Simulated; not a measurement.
## Mending a single-point calculation on HfS2

System: HfS2 (slab, 6 atoms in the cell).
Method of run 1: DFT, PBE, dispersion d3bj, plane waves, PAW, PAW set soft_1, no spin polarisation.

The structure derives from a Materials Project entry. The run did not end well. Text and figures count atoms from 1; the logs count them from 0 in places.

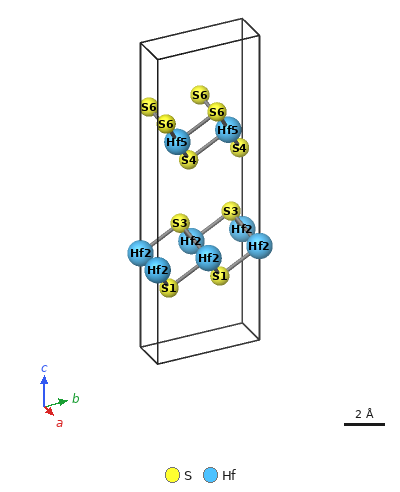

The structure as given in the input (ball-and-stick view of the 1 × 2 repeat of the cell, with the vacuum cut short, seen slightly off an axis; atoms are numbered from 1 in the order of the input).

**The input, run 1**
```yaml
crystal:
  lattice:
    - [3.6183523043, 0.0, 0.0]
    - [-1.8091761521, 3.1335850153, 0.0]
    - [0.0, 0.0, 23.3215601229]
  atoms:
    - { symbol: S, position: [0.6666666667, 0.3333333333, 0.1929545012] }
    - { symbol: Hf, position: [0.0, 0.0, 0.2553598473] }
    - { symbol: S, position: [0.3333333333, 0.6666666667, 0.3177651933] }
    - { symbol: S, position: [0.3333333333, 0.8333333333, 0.4566924342] }
    - { symbol: Hf, position: [-0.3333333333, 0.5, 0.5190977803] }
    - { symbol: S, position: [0.0, 1.1666666667, 0.5815031264] }
basis:
  ecutwfc: 420
kpoints:
  mp_grid: { grid: [9, 9, 1] }
hamiltonian:
  xc: pbe
  pseudopotentials: { kind: paw, paw: { folder: soft_1 } }
  dispersion: d3bj
scf:
  occupations: { method: gaussian, width: 0.05 }
  max_iter: 3
output:
  forces: true
  eigenvalues: true
efield:
  axis: 3
  dipole_correction: true
  ramp_width: 0.04
```

Command:
```bash
dft run input.yaml --threads 1 --pin off --max-ram 3072MiB --backend cpu --events-out ev --progress --plain --runs-dir out
```

Hardware: 1 thread of Arm Neoverse V1, 24 GiB of memory available, shared host.

**Output, shortened to warnings, some set-up lines, iterations and results (run 1)**
```
Error: did not converge after 3 iterations: dr2 = 1.02e-1 (threshold 1.00e-7), under the density mixer `msr1`, which `scf.mixing.algorithm: auto` chose by the deck's other keys (type `scf.mixing.algorithm: msr1` to keep it); raise `scf.max_iter`, which need not help a stalled SCF, or adjust the mixing (`scf.mixing`) or, under a smearing, its width (`scf.occupations.width`, in either direction: …
Basis set: ecut = 420 eV, 5093 PW (Γ), exchange–correlation on 50×50×320 points (8 copies of the dense FFT grid, shifted against one another)
Symmetry: 1 space group operations
k-points: 41 of 81 (time reversal used)
Initial density: superposition of atomic densities (neutral atoms: chi_scale 0, normalization atom)
[...]
SCF iter   1: F=—  HF=-35065.408367 eV  |F-HF|=—  |Δ(HF+E_count)|=         —  Δρ=3.77e-2  dr2=6.01e0  ethr=3.10e-3  p=0.000 e·Å  D=2.43e-7 V/Å  ΔV_dip=-0.00 eV  …
SCF iter   2: F=—  HF=-35063.765395 eV  |F-HF|=—  |Δ(HF+E_count)|=    1.64e0  Δρ=1.51e-2  dr2=6.42e-1  ethr=3.10e-3  p=-0.000 e·Å  D=-3.27e-6 V/Å  ΔV_dip=0.00 eV  …
SCF iter   3: F=—  HF=-35063.654259 eV  |F-HF|=—  |Δ(HF+E_count)|=   1.11e-1  Δρ=6.68e-3  dr2=1.02e-1  ethr=8.45e-4  p=-0.000 e·Å  D=-5.17e-6 V/Å  ΔV_dip=0.00 eV  …
Error: did not converge after 3 iterations: dr2 = 1.02e-1 (threshold 1.00e-7), under the density mixer `msr1`, which `scf.mixing.algorithm: auto` chose by the deck's other keys (type `scf.mixing.algorithm: msr1` to keep it); raise `scf.max_iter`, which need not help a stalled SCF, or adjust the …
```

**What should be changed in this input?**

This input holds a deliberate fault: too few SCF iterations. The cap is below what the field needs. The run did not converge: “did not converge after 3 iterations: dr2 = 1.02e-1 (threshold 1.00e-7), under the density mixer `msr1`, which `scf.mixing.algorithm: auto` chose by the deck's other keys (type `scf.mixing.algorithm: msr1` to keep it) …” Its last values are not results. Likely cause: The residual was still falling when the limit of 3 iterations cut the run off.

A run of the same system that converges differs from this input as follows (lines with − go, lines with + come):
```diff
-  max_iter: 3
```

**Output, shortened to warnings, some set-up lines, iterations and results (run 2)**
```
Basis set: ecut = 420 eV, 5093 PW (Γ), exchange–correlation on 50×50×320 points (8 copies of the dense FFT grid, shifted against one another)
Symmetry: 1 space group operations
k-points: 41 of 81 (time reversal used)
Initial density: superposition of atomic densities (neutral atoms: chi_scale 0, normalization atom)
[...]
SCF iter   1: F=—  HF=-35065.412294 eV  |F-HF|=—  |Δ(HF+E_count)|=         —  Δρ=3.79e-2  dr2=6.08e0  ethr=3.10e-3  p=0.000 e·Å  D=2.43e-7 V/Å  ΔV_dip=-0.00 eV  …
SCF iter   2: F=—  HF=-35063.766425 eV  |F-HF|=—  |Δ(HF+E_count)|=    1.65e0  Δρ=1.52e-2  dr2=6.66e-1  ethr=3.10e-3  p=-0.000 e·Å  D=-5.77e-6 V/Å  ΔV_dip=0.00 eV  …
SCF iter   3: F=—  HF=-35063.654013 eV  |F-HF|=—  |Δ(HF+E_count)|=   1.12e-1  Δρ=6.79e-3  dr2=1.07e-1  ethr=8.77e-4  p=-0.000 e·Å  D=-8.62e-6 V/Å  ΔV_dip=0.00 eV  …
SCF iter   4: F=—  HF=-35063.643919 eV  |F-HF|=—  |Δ(HF+E_count)|=   1.01e-2  Δρ=3.30e-3  dr2=1.91e-2  ethr=1.40e-4  p=0.000 e·Å  D=1.96e-6 V/Å  ΔV_dip=-0.00 eV  …
SCF iter   5: F=—  HF=-35063.646310 eV  |F-HF|=—  |Δ(HF+E_count)|=   2.39e-3  Δρ=6.83e-4  dr2=1.27e-3  ethr=2.52e-5  p=-0.000 e·Å  D=-4.72e-6 V/Å  ΔV_dip=0.00 eV  …
SCF iter   6: F=—  HF=-35063.646467 eV  |F-HF|=—  |Δ(HF+E_count)|=   1.57e-4  Δρ=2.00e-4  dr2=1.10e-4  ethr=1.67e-6  p=0.000 e·Å  D=5.20e-6 V/Å  ΔV_dip=-0.00 eV  …
SCF iter   7: F=—  HF=-35063.646578 eV  |F-HF|=—  |Δ(HF+E_count)|=   1.11e-4  Δρ=6.66e-5  dr2=3.45e-5  ethr=1.45e-7  p=-0.000 e·Å  D=-1.05e-5 V/Å  ΔV_dip=0.00 eV  …
SCF iter   8: F=—  HF=-35063.646734 eV  |F-HF|=—  |Δ(HF+E_count)|=   1.56e-4  Δρ=5.95e-5  dr2=7.01e-5  ethr=4.54e-8  p=0.000 e·Å  D=2.37e-5 V/Å  ΔV_dip=-0.00 eV  …
SCF iter   9: F=—  HF=-35063.646726 eV  |F-HF|=—  |Δ(HF+E_count)|=   7.37e-6  Δρ=6.15e-6  dr2=2.29e-7  ethr=4.54e-8  p=-0.000 e·Å  D=-1.16e-6 V/Å  ΔV_dip=0.00 eV  …
SCF iter  10: F=-35063.646727 eV  HF=-35063.646727 eV  |F-HF|=1.86e-8  |Δ(HF+E_count)|=   1.33e-7  Δρ=2.08e-6  dr2=1.75e-8  ethr=1.32e-10  p=0.000 e·Å  D=3.91e-6 V/Å  …
SCF 1 converged in 10 iterations: F = -35063.646727 eV  dr2 = 1.75e-8
SCF converged after 10 iterations
Free energy (F): -35063.646727 eV
Harris-Foulkes:  -35063.646727 eV  (|F-HF|=1.86e-8)
Internal energy: -35063.646727 eV  (E = F + TS)
E sigma→0 (E₀):  -35063.646727 eV
Fermi energy:    1.679578 eV
Dipole field:    D = -0.000036 V/Å  (p = -0.000052 e·Å, saw-weighted, corrected)
Work function:   Φ+ = 5.7807 eV   Φ− = 5.7799 eV
Levels:          The Fermi level and band energies are counted from a zero that moves with the ramp; work functions are not
--- Per-component energies (eV) ---
  E_band       = -1013.618215
  E_kinetic    = 1232.464992
  E_local      = -67949.122705  (includes V_loc(G=0)·N_el)
  E_nonlocal   = 260.114900
  E_hartree    = 33219.848271
  E_xc         = -887.833138
  E_vxc        = -839.135297  (∫ρ·V_xc dr)
  E_paw        = -17829.608604  (= ΣΔE_a)
  E_vpaw       = -157.645665  (= ΣTr[D̂ρ^β])
  E_aug_tail   = 0.000164  (compensation charges beyond the density's cutoff)
  E_efield     = 0.000000  (sawtooth field / dipole correction)
  E_vefield    = 0.000000  (∫n·V_field dr)
  E_ewald      = 16892.106793
  E_disp       = -1.617400  (pairwise vdW)
  E_smearing   = -0.000000  (= −TS)
  E_closure    = -0.000000  (closes the sum)
  Σ components = -35063.646727   (vs F -35063.646727, Δ=0.00e0)
--- Forces (eV/Å), atoms counted from 1 ---
  atom   1  S      0.00337795    -0.00630140     0.00742973
  atom   2  Hf    -0.00077869    -0.00056445     0.03419449
  atom   3  S      0.01486424    -0.02859893    -0.09654381
  atom   4  S     -0.01486397     0.02859839     0.09661969
  atom   5  Hf     0.00077882     0.00056439    -0.03425421
  atom   6  S     -0.00337814     0.00630177    -0.00742457
  max |Σ_I F_I| component: 2.13e-5 eV/Å
```

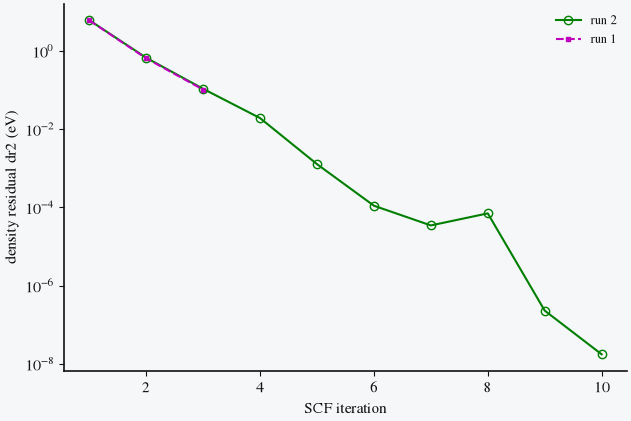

Convergence of the two runs: density residual dr2 against the SCF iteration. Run 2 takes 10 iterations in all, and run 1 stops after 3.

**The two runs side by side**

```csv
quantity,run 1,run 2
outcome,not converged,converged
free energy per atom (eV),–,−5843.9411
gap on the mesh (eV),–,1.09
work function (eV),–,5.78
largest force (eV/Å),–,0.102
SCF iterations,–,10
irreducible k-points,–,41
plane waves at Γ,–,5093
wall time (shared host),61 s,68 s
```

Notes on run 2: Spin–orbit coupling is left out, which matters for Hf.
